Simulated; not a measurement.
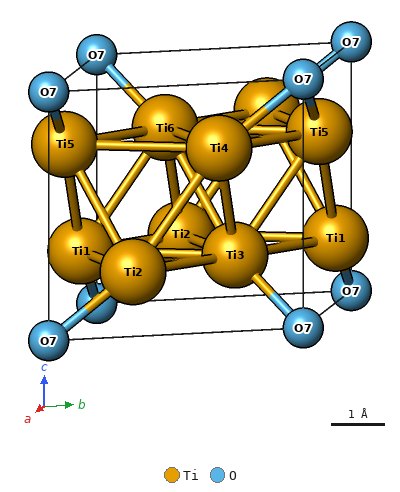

The structure as given in the input (ball-and-stick view of the cell of the calculation, seen slightly off an axis; atoms are numbered from 1 in the order of the input). An atom can appear more than once, as a periodic image. Near neighbours in the periodic cell (some may lie outside the picture): Ti has 1 O at 2.10 Å and 12 Ti at 2.84 to 3.01 Å; O has 6 Ti at 2.10 Å.

# Two runs on Ti6O

System: Ti6O (7 atoms in the cell).
Method of run A: DFT PBE+U, scalar-relativistic, plane waves, PAW, Ueff = 4 eV on Ti d, no spin polarisation.

The structure comes from a database or a generator, so it may or may not be a known phase. Text and figures count atoms from 1; the logs count them from 0 in places.

### The input, run A
```yaml
crystal:
  lattice:
    - [5.1143330524, 0.0, 0.0]
    - [-2.5571665262, 4.4291423468, 0.0]
    - [0.0, 0.0, 4.7491517697]
  atoms:
    - { symbol: Ti, position: [0.3311992044, 0.0, 0.2601844592] }
    - { symbol: Ti, position: [0.0, 0.3311992044, 0.2601844592] }
    - { symbol: Ti, position: [0.6688007956, 0.6688007956, 0.2601844592] }
    - { symbol: Ti, position: [0.0, 0.6688007956, 0.7398155408] }
    - { symbol: Ti, position: [0.6688007956, 0.0, 0.7398155408] }
    - { symbol: Ti, position: [0.3311992044, 0.3311992044, 0.7398155408] }
    - { symbol: O, position: [0.0, 0.0, 0.0] }
basis:
  ecutwfc: 420
kpoints:
  mp_grid: { grid: [12, 12, 8] }
  band_path:
    path:
      - [[0.0, 0.0, 0.0], [0.5, 0.0, 0.0], [0.33333333, 0.33333333, 0.0], [0.0, 0.0, 0.0], [0.0, 0.0, 0.5], [0.5, 0.0, 0.5], [0.33333333, 0.33333333, 0.5], [0.0, 0.0, 0.5]]
      - [[0.5, 0.0, 0.5], [0.5, 0.0, 0.0]]
      - [[0.33333333, 0.33333333, 0.5], [0.33333333, 0.33333333, 0.0], [0.33333333, 0.33333333, -0.5]]
    npoints: 14
hamiltonian:
  xc: pbe
  hubbard: { sites: [{ species: Ti, l: d, u_eff: 4.0 }] }
scf:
  occupations: { method: gaussian, width: 0.1 }
  n_extra_bands: 17
output:
  forces: true
  stress: true
  eigenvalues: true
  populations: true
  dos: { projected: true, de: 0.02, nscf_kmesh: { grid: [15, 15, 10] } }
  bader: true
  write_density: true
  write_potential: true
  elf: true
  volumetric_format: npy
```

Launched with:
```bash
dft run input.yaml --threads 1 --pin off --max-ram 2560MiB --backend cpu --events-out ev --progress --plain --runs-dir out
```

Hardware: 1 thread of Intel Xeon @ 2.50GHz (Skylake/Cascade Lake), 189 GiB of memory available, shared host.

### Output, shortened to warnings, some set-up lines, iterations and results (run A)
```
Basis set: ecut = 420 eV, 2097 PW (Γ), exchange–correlation on 72×72×64 points (8 copies of the dense FFT grid, shifted against one another)
Symmetry: 12 space group operations
k-points: 131 of 1152
Initial density: superposition of atomic densities (chi_scale 0.1, normalization cell, long waves of neutral atoms under a Hubbard term (reshape's long-wave potential 0.06 eV rms, cloud 2.26 Å wide))
[...]
SCF iter   1: F=—  HF=-15548.361268 eV  |F-HF|=—  |Δ(HF+E_count)|=         —  Δρ=1.15e-1  dr2=2.41e1  ethr=3.10e-3  ⟨swp⟩=4.4  Hψ=27042  notcnv=0  defer=2
SCF iter   2: F=—  HF=-15544.771709 eV  |F-HF|=—  |Δ(HF+E_count)|=    3.59e0  Δρ=4.08e-2  dr2=3.82e0  ethr=3.10e-3  ⟨swp⟩=3.2  Hψ=13956  notcnv=0  defer=1183
SCF iter   3: F=—  HF=-15544.305594 eV  |F-HF|=—  |Δ(HF+E_count)|=   4.66e-1  Δρ=2.05e-2  dr2=1.42e0  ethr=3.10e-3  ⟨swp⟩=2.0  Hψ=11568  notcnv=0  defer=1155
SCF iter   4: F=—  HF=-15544.043966 eV  |F-HF|=—  |Δ(HF+E_count)|=   2.62e-1  Δρ=7.32e-3  dr2=1.14e-1  ethr=1.82e-3  ⟨swp⟩=2.2  Hψ=9508  notcnv=0  defer=1153
SCF iter   5: F=—  HF=-15544.026107 eV  |F-HF|=—  |Δ(HF+E_count)|=   1.79e-2  Δρ=3.18e-3  dr2=8.25e-3  ethr=1.46e-4  ⟨swp⟩=2.2  Hψ=9947  notcnv=0  defer=1126
SCF iter   6: F=—  HF=-15544.035846 eV  |F-HF|=—  |Δ(HF+E_count)|=   9.74e-3  Δρ=1.44e-3  dr2=1.55e-3  ethr=1.06e-5  ⟨swp⟩=2.6  Hψ=10766  notcnv=0  defer=1126
SCF iter   7: F=—  HF=-15544.037494 eV  |F-HF|=—  |Δ(HF+E_count)|=   1.65e-3  Δρ=6.71e-4  dr2=2.93e-4  ethr=1.98e-6  ⟨swp⟩=2.0  Hψ=11395  notcnv=0  defer=1126
SCF iter   8: F=—  HF=-15544.037696 eV  |F-HF|=—  |Δ(HF+E_count)|=   2.02e-4  Δρ=2.29e-4  dr2=4.76e-5  ethr=3.76e-7  ⟨swp⟩=2.0  Hψ=11395  notcnv=0  defer=1126
SCF iter   9: F=—  HF=-15544.037724 eV  |F-HF|=—  |Δ(HF+E_count)|=   2.80e-5  Δρ=1.16e-4  dr2=1.12e-5  ethr=6.10e-8  ⟨swp⟩=2.2  Hψ=11391  notcnv=0  defer=1136
SCF iter  10: F=—  HF=-15544.037730 eV  |F-HF|=—  |Δ(HF+E_count)|=   5.95e-6  Δρ=5.09e-5  dr2=1.77e-6  ethr=1.43e-8  ⟨swp⟩=2.1  Hψ=10045  notcnv=0  defer=1136
SCF iter  11: F=—  HF=-15544.037732 eV  |F-HF|=—  |Δ(HF+E_count)|=   1.48e-6  Δρ=3.14e-5  dr2=7.43e-7  ethr=2.26e-9  ⟨swp⟩=2.0  Hψ=10094  notcnv=0  defer=1136
SCF iter  12: F=—  HF=-15544.037732 eV  |F-HF|=—  |Δ(HF+E_count)|=   8.67e-8  Δρ=1.27e-5  dr2=1.10e-7  ethr=9.52e-10  ⟨swp⟩=2.0  Hψ=8190  notcnv=0  defer=1136
SCF iter  13: F=-15544.037732 eV  HF=-15544.037732 eV  |F-HF|=1.22e-10  |Δ(HF+E_count)|=   8.05e-8  Δρ=2.80e-6  dr2=7.29e-9  ethr=1.28e-10  ⟨swp⟩=14.7  Hψ=45321  notcnv=0
SCF 1 converged in 13 iterations: F = -15544.037732 eV  dr2 = 7.29e-9
NSCF: frozen V_eff on 143 k-points
NSCF: frozen V_eff on 238 k-points
SCF converged after 13 iterations
Free energy (F): -15544.037732 eV
Harris-Foulkes:  -15544.037732 eV  (|F-HF|=1.22e-10)
Internal energy: -15544.013298 eV  (E = F + TS)
E sigma→0 (E₀):  -15544.025515 eV
Entropy (-TS):   -0.024434 eV (-3.491 meV/atom)
Fermi energy:    14.234501 eV
--- Per-component energies (eV) ---
  E_band       = -922.051733
  E_kinetic    = 1807.575893
  E_local      = -5168.567078  (includes V_loc(G=0)·N_el)
  E_nonlocal   = 88.418142
  E_hartree    = 2109.257335
  E_xc         = -660.484821
  E_vxc        = -828.448921  (∫ρ·V_xc dr)
  E_hubbard    = 24.268707  (on-site DFT+U / exact-exchange correction)
  E_vhub       = 14.137858  (the Hubbard potential's part of the band-sum identity)
  E_paw        = -6439.201939  (= ΣΔE_a)
  E_vpaw       = -1053.685503  (= ΣTr[D̂ρ^β])
  E_aug_tail   = 0.003081  (compensation charges beyond the density's cutoff)
  E_ewald      = -7305.282617
  E_smearing   = -0.024434  (= −TS)
  E_closure    = -0.000000  (closes the sum)
  Σ components = -15544.037732   (vs F -15544.037732, Δ=0.00e0)
--- Forces (eV/Å), atoms counted from 1 ---
  atom   1  Ti     0.09791184     0.00000000     0.03402920
  atom   2  Ti    -0.04895592     0.08479414     0.03402920
  atom   3  Ti    -0.04895592    -0.08479414     0.03402920
  atom   4  Ti     0.04895592    -0.08479414    -0.03402920
  atom   5  Ti    -0.09791184    -0.00000000    -0.03402920
  atom   6  Ti     0.04895592     0.08479414    -0.03402920
  atom   7  O      0.00000000     0.00000000     0.00000000
  max |Σ_I F_I| component: 2.78e-17 eV/Å
--- Stress (GPa, compression-positive) ---
        5.350550      -0.000000      -0.000000
       -0.000000       5.350550      -0.000000
       -0.000000      -0.000000       5.327465
  P = ⅓ Tr σ = 5.3429 GPa (53.429 kbar)
Occupation matrices written to [file]
--- Löwdin populations: 7 sites ---
  site symbol       q [e]
     0     Ti     11.7174
     1     Ti     11.7174
     2     Ti     11.7174
     3     Ti     11.7174
     4     Ti     11.7174
     5     Ti     11.7174
     6      O      6.7258
  spilling = 0.012436 (of n_electrons = 78.000000)
--- Bader charges: 7 sites ---
  site symbol  charge [e]  shift [e]
     0     Ti      0.2556     0.0000
     1     Ti      0.2556     0.0000
     2     Ti      0.2551     0.0000
     3     Ti      0.2557     0.0000
     4     Ti      0.2557     0.0000
     5     Ti      0.2551     0.0000
     6      O     -1.5327     0.0000
  estimated error of the sums over rays = 9.1e-4 e
```

Run B used a changed input.

### The two runs side by side

| quantity | run A | run B |
| --- | --- | --- |
| outcome | converged | converged |
| free energy per atom (eV) | −2220.5768 | −2224.0913 |
| energy per atom, smearing taken to zero (eV) | −2220.5751 | −2224.0896 |
| gap on the mesh (eV) | 0.00 | 0.00 |
| pressure (GPa) | 5.34 | −0.01 |
| largest force (eV/Å) | 0.104 | 0.003 |
| SCF iterations | 13 | 6 |
| irreducible k-points | 131 | 131 |
| plane waves at Γ | 2097 | 2097 |
| wall time (shared host) | 8.8 min | 6.8 min |

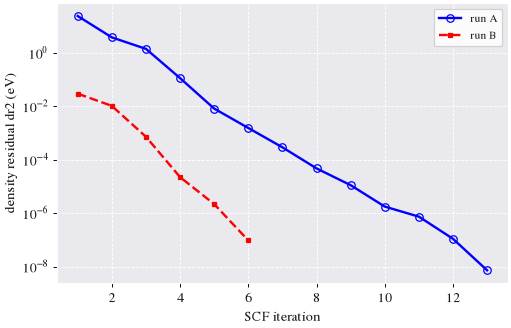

Convergence of the two runs: density residual dr2 against the SCF iteration. Run A takes 13 iterations in all, and run B takes 6.

What was changed in the input?

The change (lines with − go, lines with + come):
```diff
-  hubbard: { sites: [{ species: Ti, l: d, u_eff: 4.0 }] }
```

The total energies belong to different models, so their difference says nothing on which is more stable or more accurate. The pressure goes from 5.34 to −0.01 GPa. The largest force goes from 0.104 to 0.003 eV/Å. The SCF takes 6 iterations against 13. The two runs start from different initial densities, which also moves the count.

### Output, shortened to warnings, some set-up lines, iterations and results (run B)
```
Basis set: ecut = 420 eV, 2097 PW (Γ), exchange–correlation on 72×72×64 points (8 copies of the dense FFT grid, shifted against one another)
Symmetry: 12 space group operations
k-points: 131 of 1152
Initial density: superposition of atomic densities (neutral atoms: chi_scale 0, normalization atom), corrected by the library's trained network
[...]
SCF iter   1: F=—  HF=-15568.644812 eV  |F-HF|=—  |Δ(HF+E_count)|=         —  Δρ=5.86e-3  dr2=2.99e-2  ethr=1.77e-3  ⟨swp⟩=4.0  Hψ=25877  notcnv=0
SCF iter   2: F=—  HF=-15568.640518 eV  |F-HF|=—  |Δ(HF+E_count)|=   4.29e-3  Δρ=3.02e-3  dr2=1.04e-2  ethr=3.84e-5  ⟨swp⟩=1.0  Hψ=8515  notcnv=0
SCF iter   3: F=—  HF=-15568.639386 eV  |F-HF|=—  |Δ(HF+E_count)|=   1.13e-3  Δρ=5.82e-4  dr2=7.27e-4  ethr=1.33e-5  ⟨swp⟩=2.0  Hψ=7903  notcnv=0
SCF iter   4: F=—  HF=-15568.639238 eV  |F-HF|=—  |Δ(HF+E_count)|=   1.49e-4  Δρ=1.41e-4  dr2=2.24e-5  ethr=9.32e-7  ⟨swp⟩=2.0  Hψ=8044  notcnv=0
SCF iter   5: F=—  HF=-15568.639171 eV  |F-HF|=—  |Δ(HF+E_count)|=   6.72e-5  Δρ=4.33e-5  dr2=2.19e-6  ethr=2.87e-8  ⟨swp⟩=2.0  Hψ=8188  notcnv=0
SCF iter   6: F=-15568.639170 eV  HF=-15568.639170 eV  |F-HF|=3.07e-8  |Δ(HF+E_count)|=   1.82e-7  Δρ=1.03e-5  dr2=9.57e-8  ethr=1.28e-10  ⟨swp⟩=9.7  Hψ=43996  notcnv=0
SCF 1 converged in 6 iterations: F = -15568.639170 eV  dr2 = 9.57e-8
NSCF: frozen V_eff on 143 k-points
NSCF: frozen V_eff on 238 k-points
SCF converged after 6 iterations
Free energy (F): -15568.639170 eV
Harris-Foulkes:  -15568.639170 eV  (|F-HF|=3.07e-8)
Internal energy: -15568.615484 eV  (E = F + TS)
E sigma→0 (E₀):  -15568.627327 eV
Entropy (-TS):   -0.023686 eV (-3.384 meV/atom)
Fermi energy:    13.628433 eV
--- Per-component energies (eV) ---
  E_band       = -922.176940
  E_kinetic    = 1810.973777
  E_local      = -5191.303988  (includes V_loc(G=0)·N_el)
  E_nonlocal   = 94.083659
  E_hartree    = 2125.480876
  E_xc         = -659.967702
  E_vxc        = -827.803443  (∫ρ·V_xc dr)
  E_paw        = -6442.602557  (= ΣΔE_a)
  E_vpaw       = -1059.098141  (= ΣTr[D̂ρ^β])
  E_aug_tail   = 0.003067  (compensation charges beyond the density's cutoff)
  E_ewald      = -7305.282617
  E_smearing   = -0.023686  (= −TS)
  E_closure    = 0.000000  (closes the sum)
  Σ components = -15568.639170   (vs F -15568.639170, Δ=0.00e0)
--- Forces (eV/Å), atoms counted from 1 ---
  atom   1  Ti     0.00014418     0.00000000     0.00283395
  atom   2  Ti    -0.00007209     0.00012486     0.00283395
  atom   3  Ti    -0.00007209    -0.00012486     0.00283395
  atom   4  Ti     0.00007209    -0.00012486    -0.00283395
  atom   5  Ti    -0.00014418    -0.00000000    -0.00283395
  atom   6  Ti     0.00007209     0.00012486    -0.00283395
  atom   7  O      0.00000000     0.00000000     0.00000000
  max |Σ_I F_I| component: 2.20e-17 eV/Å
--- Stress (GPa, compression-positive) ---
       -0.009313       0.000000      -0.000000
       -0.000000      -0.009313      -0.000000
       -0.000000      -0.000000      -0.001176
  P = ⅓ Tr σ = -0.0066 GPa (-0.066 kbar)
--- Löwdin populations: 7 sites ---
  site symbol       q [e]
     0     Ti     11.7468
     1     Ti     11.7468
     2     Ti     11.7468
     3     Ti     11.7468
     4     Ti     11.7468
     5     Ti     11.7468
     6      O      6.6629
  spilling = 0.010976 (of n_electrons = 78.000000)
--- Bader charges: 7 sites ---
  site symbol  charge [e]  shift [e]
     0     Ti      0.2454     0.0000
     1     Ti      0.2455     0.0000
     2     Ti      0.2452     0.0000
     3     Ti      0.2455     0.0000
     4     Ti      0.2455     0.0000
     5     Ti      0.2453     0.0000
     6      O     -1.4724     0.0000
  estimated error of the sums over rays = 6.1e-4 e
```

For run A: The cell is under a pressure of 5.3 GPa at this level, so it is not at its volume of zero pressure.
